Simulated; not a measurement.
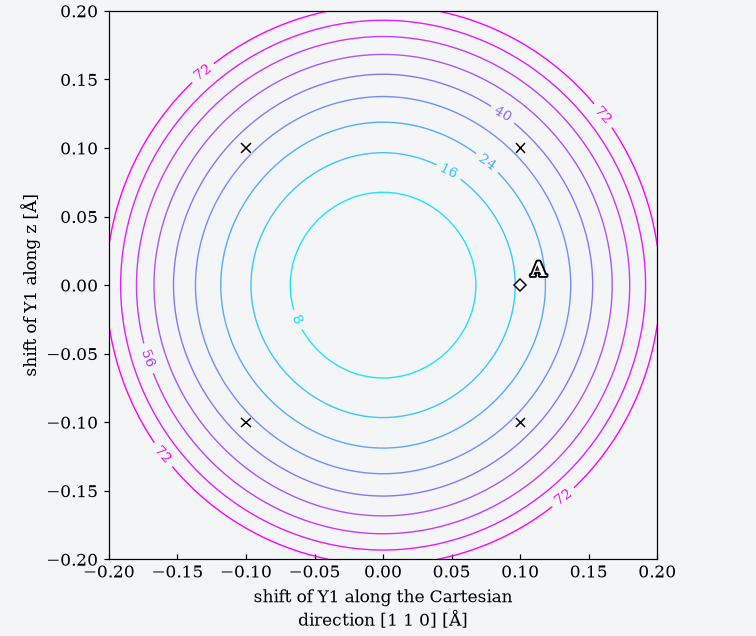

YRh (Pm-3m, No. 221; 2 atoms in the cell). Atom Y1 is moved over a plane while all other atoms and the cell stay fixed (its periodic images move with it) (x, y and z along the cube axes). The first coordinate is: shift of Y1 along the Cartesian direction [1 1 0]; the second: shift of Y1 along z. The grid has 5 × 5 points; 8 points were computed and 13 follow by symmetry. At 4 points there is no value. Points are written as (first, second). Energies are in meV per cell, from the lowest grid point. The reference cell is the one listed in the database, not relaxed at this level. The calculation used DFT PBEsol, scalar-relativistic, plane waves, PAW. Settings: cutoff 420 eV, k-mesh 14×14×14, gaussian smearing 0.15 eV, no spin polarisation.

Drawn: contour lines labelled in meV (none above 72), crosses at grid points without a value, the point A. Between grid points the surface is interpolated.

Question: Is A at rest? If not, where is it pushed?

Answer: A, at (0.1 Å, 0.0 Å), is not a stationary point. The computed force is 0.35 eV/Å in the plane, pointing left in the picture (components −0.35 and 0.00 eV/Å).
